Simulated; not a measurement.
Geometry relaxation of Al6N (part 2 of 3)

Continued. System: Al6N (slab, 14 atoms in the cell). Method: DFT PBE, scalar-relativistic, plane waves, PAW, PAW set soft_1, no spin polarisation; cutoff 420 eV, 6×6×1 k-mesh, Gaussian smearing of 0.1 eV. The structure derives from an entry of the Crystallography Open Database. The input holds or restrains some coordinates.

Geometry of the input (Å; fractional positions):
```
5.7135  0.0000  0.0000
-2.8568  4.9481  0.0000
0.0000  0.0000  21.2014
Al 0.3333  0.1667  0.1887
Al 0.3333  0.6667  0.1887
Al 0.8333  0.1667  0.1887
Al 0.8333  0.6667  0.1887
Al 0.1667  0.3333  0.2972
Al 0.1667  0.8333  0.2972
Al 0.6667  0.3333  0.2972
Al 0.6667  0.8333  0.2972
Al 0.0000  0.0000  0.4057
Al -0.0000  0.5000  0.4057
Al 0.5000  0.0000  0.4057
Al 0.5000  0.5000  0.4057
N  -0.0000  0.0833  0.5415
N  -0.0000  0.0833  0.5934
```

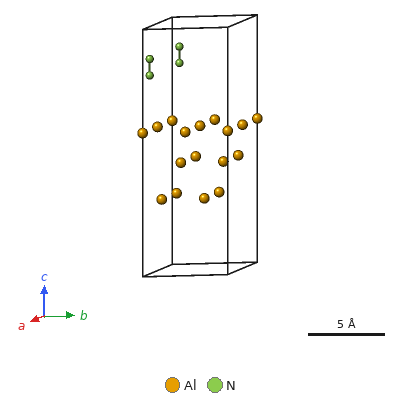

**Figure 1.** The geometry at step 6 of the log (ball-and-stick view of the cell of the calculation, with the vacuum cut short, seen slightly off an axis).

Log, continued
```
SCF iter   1: F=—  HF=-7215.232172 eV  |F-HF|=—  |Δ(HF+E_count)|=         —  Δρ=1.98e-2  dr2=5.35e-1  ethr=1.14e-3  p=0.009 e·Å  D=2.83e-3 V/Å  ΔV_dip=-0.06 eV  dr2_dipole=2.48e-3  V_vac-E_F(+/−)=3.88/3.94 eV  ⟨swp⟩=1.1  Hψ=3379  notcnv=0  defer=54
efield: sawtooth ramp at fractional position 0.8710 (handed on by an earlier solve), width 0.0400; the density the first Hamiltonian is built on has a dipole p = 0.009 e·Å; the dipole correction subtracts the counter field D = 2.83e-3 V/Å, which shifts the + side's vacuum level by -0.06 eV against the − side's; the planar-averaged density in the ramp window peaks in size at 3.5e-6 e/Å³
preconditioner: auto → LDOS  [metal: Δε(μ)=0.052 eV  Ē_g=6.785 eV  σ=0.100 eV  W_gap=0.28  n_scr=66 (ndim 8)  ℏωp=10.1 eV  f_vac=0.488  D(μ)=6.46/eV (n_scr^D=26)  β→1.0]
SCF iter   2: F=—  HF=-7215.480846 eV  |F-HF|=—  |Δ(HF+E_count)|=   2.49e-1  Δρ=1.48e-2  dr2=1.43e0  ethr=1.14e-3  p=-0.063 e·Å  D=-1.91e-2 V/Å  ΔV_dip=0.41 eV  dr2_dipole=2.17e-2  V_vac-E_F(+/−)=4.34/3.93 eV  ⟨swp⟩=3.0  Hψ=1457  notcnv=0  defer=54  recentre
SCF iter   3: F=—  HF=-7215.268961 eV  |F-HF|=—  |Δ(HF+E_count)|=   2.12e-1  Δρ=1.00e-2  dr2=4.11e-1  ethr=1.14e-3  p=0.033 e·Å  D=9.96e-3 V/Å  ΔV_dip=-0.21 eV  dr2_dipole=6.57e-3  V_vac-E_F(+/−)=3.72/3.94 eV  ⟨swp⟩=2.9  Hψ=1570  notcnv=0  defer=61
SCF iter   4: F=—  HF=-7215.199036 eV  |F-HF|=—  |Δ(HF+E_count)|=   6.99e-2  Δρ=4.16e-4  dr2=3.63e-4  ethr=8.94e-4  p=0.004 e·Å  D=1.21e-3 V/Å  ΔV_dip=-0.03 eV  dr2_dipole=4.68e-7  V_vac-E_F(+/−)=3.91/3.93 eV  ⟨swp⟩=2.0  Hψ=1255  notcnv=0  defer=67
SCF iter   5: F=—  HF=-7215.199095 eV  |F-HF|=—  |Δ(HF+E_count)|=   5.99e-5  Δρ=1.11e-4  dr2=2.81e-5  ethr=7.88e-7  p=0.005 e·Å  D=1.40e-3 V/Å  ΔV_dip=-0.03 eV  dr2_dipole=3.44e-7  V_vac-E_F(+/−)=3.90/3.93 eV  ⟨swp⟩=2.1  Hψ=923  notcnv=0  defer=77
SCF iter   6: F=-7215.199102 eV  HF=-7215.199103 eV  |F-HF|=7.37e-7  |Δ(HF+E_count)|=   7.48e-6  Δρ=1.70e-5  dr2=1.90e-6  ethr=5.87e-8  p=0.005 e·Å  D=1.60e-3 V/Å  ΔV_dip=-0.03 eV  dr2_dipole=1.65e-7  V_vac-E_F(+/−)=3.90/3.93 eV  ⟨swp⟩=25.7  Hψ=8108  notcnv=0
SCF 2 converged in 6 iterations: F = -7215.199102 eV  dr2 = 1.90e-6
[... from here on the iterations of each SCF are left out, up to the last one ...]
relax step   2: F+E_penalty+E_count = -7215.19910223 eV  Δ(F+E_penalty+E_count) = -4.008e-2 eV  max|allowed force component| = 2.316e-1 eV/Å  Δτ_max = 0.1949 Å  (6 SCF iters, dr2 threshold 2.70e-5 eV, accepted)
efield: sawtooth ramp at fractional position 0.8710 (handed on by an earlier solve), width 0.0400; the density the first Hamiltonian is built on has a dipole p = 0.005 e·Å; the dipole correction subtracts the counter field D = 1.60e-3 V/Å, which shifts the + side's vacuum level by -0.03 eV against the − side's; the planar-averaged density in the ramp window peaks in size at 4.1e-6 e/Å³
preconditioner: auto → LDOS  [metal: Δε(μ)=0.060 eV  Ē_g=6.783 eV  σ=0.100 eV  W_gap=0.32  n_scr=66 (ndim 8)  ℏωp=10.1 eV  f_vac=0.485  D(μ)=6.35/eV (n_scr^D=26)  β→1.0]
SCF 3 converged in 8 iterations: F = -7215.224835 eV  dr2 = 3.56e-8
relax step   3: F+E_penalty+E_count = -7215.22483454 eV  Δ(F+E_penalty+E_count) = -2.573e-2 eV  max|allowed force component| = 1.034e-1 eV/Å  Δτ_max = 0.1948 Å  (8 SCF iters, dr2 threshold 3.35e-6 eV, accepted)
efield: sawtooth ramp at fractional position 0.8710 (handed on by an earlier solve), width 0.0400; the density the first Hamiltonian is built on has a dipole p = 0.003 e·Å; the dipole correction subtracts the counter field D = 8.62e-4 V/Å, which shifts the + side's vacuum level by -0.02 eV against the − side's; the planar-averaged density in the ramp window peaks in size at 3.3e-6 e/Å³
preconditioner: auto → LDOS  [metal: Δε(μ)=0.063 eV  Ē_g=6.780 eV  σ=0.100 eV  W_gap=0.34  n_scr=66 (ndim 8)  ℏωp=10.1 eV  f_vac=0.482  D(μ)=6.29/eV (n_scr^D=26)  β→1.0]
SCF 4 converged in 7 iterations: F = -7215.240145 eV  dr2 = 3.89e-7
relax step   4: F+E_penalty+E_count = -7215.24014491 eV  Δ(F+E_penalty+E_count) = -1.531e-2 eV  max|allowed force component| = 6.146e-2 eV/Å  Δτ_max = 0.1949 Å  (7 SCF iters, dr2 threshold 1.33e-6 eV, accepted)
efield: sawtooth ramp at fractional position 0.8710 (handed on by an earlier solve), width 0.0400; the density the first Hamiltonian is built on has a dipole p = 0.001 e·Å; the dipole correction subtracts the counter field D = 2.99e-4 V/Å, which shifts the + side's vacuum level by -0.01 eV against the − side's; the planar-averaged density in the ramp window peaks in size at 3.7e-6 e/Å³
preconditioner: auto → LDOS  [metal: Δε(μ)=0.066 eV  Ē_g=6.777 eV  σ=0.100 eV  W_gap=0.35  n_scr=66 (ndim 8)  ℏωp=10.1 eV  f_vac=0.480  D(μ)=6.26/eV (n_scr^D=26)  β→1.0]
SCF 5 converged in 7 iterations: F = -7215.248418 eV  dr2 = 1.99e-7
relax step   5: F+E_penalty+E_count = -7215.24841770 eV  Δ(F+E_penalty+E_count) = -8.273e-3 eV  max|allowed force component| = 3.515e-2 eV/Å  Δτ_max = 0.1949 Å  (7 SCF iters, dr2 threshold 7.53e-7 eV, accepted)
efield: sawtooth ramp at fractional position 0.8710 (handed on by an earlier solve), width 0.0400; the density the first Hamiltonian is built on has a dipole p = -0.000 e·Å; the dipole correction subtracts the counter field D = -1.27e-4 V/Å, which shifts the + side's vacuum level by +0.00 eV against the − side's; the planar-averaged density in the ramp window peaks in size at 3.9e-6 e/Å³
preconditioner: auto → LDOS  [metal: Δε(μ)=0.067 eV  Ē_g=6.774 eV  σ=0.100 eV  W_gap=0.36  n_scr=66 (ndim 8)  ℏωp=10.1 eV  f_vac=0.478  D(μ)=6.24/eV (n_scr^D=26)  β→1.0]
SCF 6 converged in 8 iterations: F = -7215.252216 eV  dr2 = 2.52e-8
relax step   6: F+E_penalty+E_count = -7215.25221591 eV  Δ(F+E_penalty+E_count) = -3.798e-3 eV  max|allowed force component| = 1.339e-2 eV/Å  Δτ_max = 0.1930 Å  (8 SCF iters, accepted)
efield: sawtooth ramp at fractional position 0.8710 (handed on by an earlier solve), width 0.0400; the density the first Hamiltonian is built on has a dipole p = -0.001 e·Å; the dipole correction subtracts the counter field D = -3.96e-4 V/Å, which shifts the + side's vacuum level by +0.01 eV against the − side's; the planar-averaged density in the ramp window peaks in size at 3.4e-6 e/Å³
preconditioner: auto → LDOS  [metal: Δε(μ)=0.067 eV  Ē_g=6.769 eV  σ=0.100 eV  W_gap=0.36  n_scr=66 (ndim 8)  ℏωp=10.1 eV  f_vac=0.477  D(μ)=6.23/eV (n_scr^D=26)  β→1.0]
SCF 7 converged in 9 iterations: F = -7215.253244 eV  dr2 = 9.61e-10
relax step   7: F+E_penalty+E_count = -7215.25324403 eV  Δ(F+E_penalty+E_count) = -1.028e-3 eV  max|allowed force component| = 3.801e-3 eV/Å  Δτ_max = 0.1334 Å  (9 SCF iters, accepted)
efield: sawtooth ramp at fractional position 0.8710 (handed on by an earlier solve), width 0.0400; the density the first Hamiltonian is built on has a dipole p = -0.002 e·Å; the dipole correction subtracts the counter field D = -5.06e-4 V/Å, which shifts the + side's vacuum level by +0.01 eV against the − side's; the planar-averaged density in the ramp window peaks in size at 3.2e-6 e/Å³
preconditioner: auto → LDOS  [metal: Δε(μ)=0.068 eV  Ē_g=6.765 eV  σ=0.100 eV  W_gap=0.36  n_scr=66 (ndim 8)  ℏωp=10.1 eV  f_vac=0.477  D(μ)=6.23/eV (n_scr^D=26)  β→1.0]
SCF 8 converged in 10 iterations: F = -7215.253435 eV  dr2 = 1.16e-10
relax step   8: F+E_penalty+E_count = -7215.25343502 eV  Δ(F+E_penalty+E_count) = -1.910e-4 eV  max|allowed force component| = 1.501e-3 eV/Å  Δτ_max = 0.0735 Å  (10 SCF iters, accepted)
SCF iter   1: F=—  HF=-7215.254525 eV  |F-HF|=—  |Δ(HF+E_count)|=         —  Δρ=3.14e-3  dr2=1.25e-2  ethr=2.56e-4  p=-0.002 e·Å  D=-5.45e-4 V/Å  ΔV_dip=0.01 eV  dr2_dipole=3.17e-5  V_vac-E_F(+/−)=3.93/3.92 eV  ⟨swp⟩=2.0  Hψ=1612  notcnv=0  defer=35
efield: sawtooth ramp at fractional position 0.8710 (handed on by an earlier solve), width 0.0400; the density the first Hamiltonian is built on has a dipole p = -0.002 e·Å; the dipole correction subtracts the counter field D = -5.45e-4 V/Å, which shifts the + side's vacuum level by +0.01 eV against the − side's; the planar-averaged density in the ramp window peaks in size at 3.3e-6 e/Å³
preconditioner: auto → LDOS  [metal: Δε(μ)=0.068 eV  Ē_g=6.764 eV  σ=0.100 eV  W_gap=0.36  n_scr=66 (ndim 8)  ℏωp=10.1 eV  f_vac=0.477  D(μ)=6.23/eV (n_scr^D=26)  β→1.0]
SCF iter   2: F=—  HF=-7215.261047 eV  |F-HF|=—  |Δ(HF+E_count)|=   6.52e-3  Δρ=2.47e-3  dr2=3.97e-2  ethr=2.72e-5  p=-0.015 e·Å  D=-4.62e-3 V/Å  ΔV_dip=0.10 eV  dr2_dipole=6.08e-4  V_vac-E_F(+/−)=4.01/3.92 eV  ⟨swp⟩=2.0  Hψ=1371  notcnv=0  defer=44  recentre
SCF iter   3: F=—  HF=-7215.255525 eV  |F-HF|=—  |Δ(HF+E_count)|=   5.52e-3  Δρ=1.75e-3  dr2=1.27e-2  ethr=2.72e-5  p=0.004 e·Å  D=1.26e-3 V/Å  ΔV_dip=-0.03 eV  dr2_dipole=2.07e-4  V_vac-E_F(+/−)=3.89/3.92 eV  ⟨swp⟩=2.1  Hψ=1171  notcnv=0  defer=44
SCF iter   4: F=—  HF=-7215.253403 eV  |F-HF|=—  |Δ(HF+E_count)|=   2.12e-3  Δρ=7.92e-5  dr2=9.05e-6  ethr=2.72e-5  p=-0.002 e·Å  D=-6.47e-4 V/Å  ΔV_dip=0.01 eV  dr2_dipole=2.27e-7  V_vac-E_F(+/−)=3.93/3.92 eV  ⟨swp⟩=2.0  Hψ=805  notcnv=0  defer=44
SCF iter   5: F=—  HF=-7215.253453 eV  |F-HF|=—  |Δ(HF+E_count)|=   5.00e-5  Δρ=1.06e-5  dr2=2.56e-7  ethr=1.97e-8  p=-0.002 e·Å  D=-5.79e-4 V/Å  ΔV_dip=0.01 eV  dr2_dipole=1.30e-8  V_vac-E_F(+/−)=3.93/3.91 eV  ⟨swp⟩=2.1  Hψ=888  notcnv=0  defer=44
iter 6 did not close the SCF: its close was put off until two iterations running show no level that it waits for move by more than its bar (scf_convergence_deferred on its scf_iter line)
SCF iter   6: F=-7215.253453 eV  HF=-7215.253453 eV  |F-HF|=1.85e-8  |Δ(HF+E_count)|=   7.50e-8  Δρ=1.43e-6  dr2=2.33e-8  ethr=2.17e-10  p=-0.002 e·Å  D=-5.57e-4 V/Å  ΔV_dip=0.01 eV  dr2_dipole=4.55e-9  V_vac-E_F(+/−)=3.93/3.91 eV  ⟨swp⟩=17.5  Hψ=6292  notcnv=0
iter 7 did not close the SCF: its close was put off until two iterations running show no level that it waits for move by more than its bar (scf_convergence_deferred on its scf_iter line)
SCF iter   7: F=-7215.253453 eV  HF=-7215.253453 eV  |F-HF|=2.77e-9  |Δ(HF+E_count)|=   2.23e-9  Δρ=4.03e-7  dr2=3.00e-9  ethr=5.07e-11  p=-0.002 e·Å  D=-5.56e-4 V/Å  ΔV_dip=0.01 eV  dr2_dipole=9.40e-10  V_vac-E_F(+/−)=3.93/3.91 eV  ⟨swp⟩=7.2  Hψ=4400  notcnv=0
SCF iter   8: F=-7215.253453 eV  HF=-7215.253453 eV  |F-HF|=4.50e-10  |Δ(HF+E_count)|=  3.12e-10  Δρ=1.16e-7  dr2=4.60e-10  ethr=6.53e-12  p=-0.002 e·Å  D=-5.57e-4 V/Å  ΔV_dip=0.01 eV  dr2_dipole=1.08e-10  V_vac-E_F(+/−)=3.93/3.91 eV  ⟨swp⟩=6.5  Hψ=3993  notcnv=0
SCF 9 converged in 8 iterations: F = -7215.253453 eV  dr2 = 4.60e-10
relax step   9: F+E_penalty+E_count = -7215.25345273 eV  Δ(F+E_penalty+E_count) = -1.771e-5 eV  max|allowed force component| = 1.009e-4 eV/Å  Δτ_max = 0.0274 Å  (8 SCF iters, accepted)
WARN: The output density's exchange-correlation potential varies sharply where the density is thin. Do not read a vacuum level from v_tot or v_xc, or from such a field of the output density. On a cell that repeats whose density bears no net charge and no dipole along the vacuum's axis use v_es (v_loc + v_h of the components); under efield.dipole_correction with no amplitude use v_es + v_field, which holds any external_charges[].barrier, or the levels of the report's work_function block, which leave it out; under a non-zero efield.amplitude the vacuum is tilted and has no level; on a cell that repeats and bears such a dipole with no correction it is tilted too, and efield.dipole_correction with no amplitude gives each side of its ramp a level where efield: is served; in a cell that repeats whose density bears a net charge (total_charge, or a fill off its count) it is curved and has none; of a slab under crystal.periodic whose density bears no net charge use v_es, which has a level on each side, short of where the two are joined; of another it falls or rises all the way out and has none; of a slab beside external_charges read slab_vacuum_level instead, which it has where they leave it neutral. The grid or the basis barely resolves most such structure, and the values can differ between equally converged runs; as a rule a tighter scf.convergence.dr2_threshold does not remove it. Where the density itself ripples (under the LDA too) a higher basis.ecutwfc lessens it. The files hold the spikes' plane waves up to the density's cutoff. Files: v_tot_of_output_density and the like, and their columns of v_z.tsv (output.write_potential); v_xc_of_output_density and the like, and their columns of v_comp_z.tsv (output.write_potential_components). Measured: with its Gaussian average of σ = 0.25 Å subtracted twice, the exchange-correlation potential is over 0.1 eV at 6177 of the grid points where the equally averaged density (valence and model cores) is under 1e-3 e/Å³, and 1.70 eV at the most among them, at an averaged density of 1.1e-4 e/Å³. The input density's (outcome.potential() and, of a run that writes arrays, v_tot and v_xc) is over 0.1 eV, so measured, at 6175 points of its own thin density, 1.70 eV at the most. See output.write_potential in the manual, Limitations
SCF converged after 8 iterations
Free energy (F): -7215.253453 eV
Harris-Foulkes:  -7215.253453 eV  (|F-HF|=4.50e-10)
Internal energy: -7215.222302 eV  (E = F + TS)
E sigma→0 (E₀):  -7215.237877 eV
Entropy (-TS):   -0.031151 eV (-2.225 meV/atom)
Fermi energy:    0.398558 eV
Dipole field:    D = -0.000565 V/Å  (p = -0.001870 e·Å, saw-weighted, corrected)
Work function:   Φ+ = 3.9268 eV   Φ− = 3.9148 eV
Levels:          The Fermi level and band energies are counted from a zero that moves with the ramp; work functions are not
--- Per-component energies (eV) ---
  E_band       = -241.295958
  E_kinetic    = 503.256330
  E_local      = -6326.816747  (includes V_loc(G=0)·N_el)
  E_nonlocal   = 196.077705
  E_hartree    = 2975.726333
  E_xc         = -557.844753
  E_vxc        = -482.336514  (∫ρ·V_xc dr)
  E_paw        = -5888.978893  (= ΣΔE_a)
  E_vpaw       = -82.918566  (= ΣTr[D̂ρ^β])
  E_aug_tail   = 0.001611  (compensation charges beyond the density's cutoff)
  E_efield     = 0.000001  (sawtooth field / dipole correction)
  E_vefield    = -0.012530  (∫n·V_field dr)
  E_ewald      = 1883.356112
  E_smearing   = -0.031151  (= −TS)
  E_closure    = -0.000000  (closes the sum)
  Σ components = -7215.253453   (vs F -7215.253453, Δ=0.00e0)
```

The PBE relaxation behind this (14 atoms in its input) took 3.1 min on one thread of Intel Xeon 6975P-C (Granite Rapids), with a peak memory of 0.86 GiB. Launch command: `dft run input.yaml --threads 1 --pin off --max-ram 3072MiB --backend cpu --events-out ev --progress --plain --runs-dir out`. The host was shared, so the time is rough. The program was a development build.
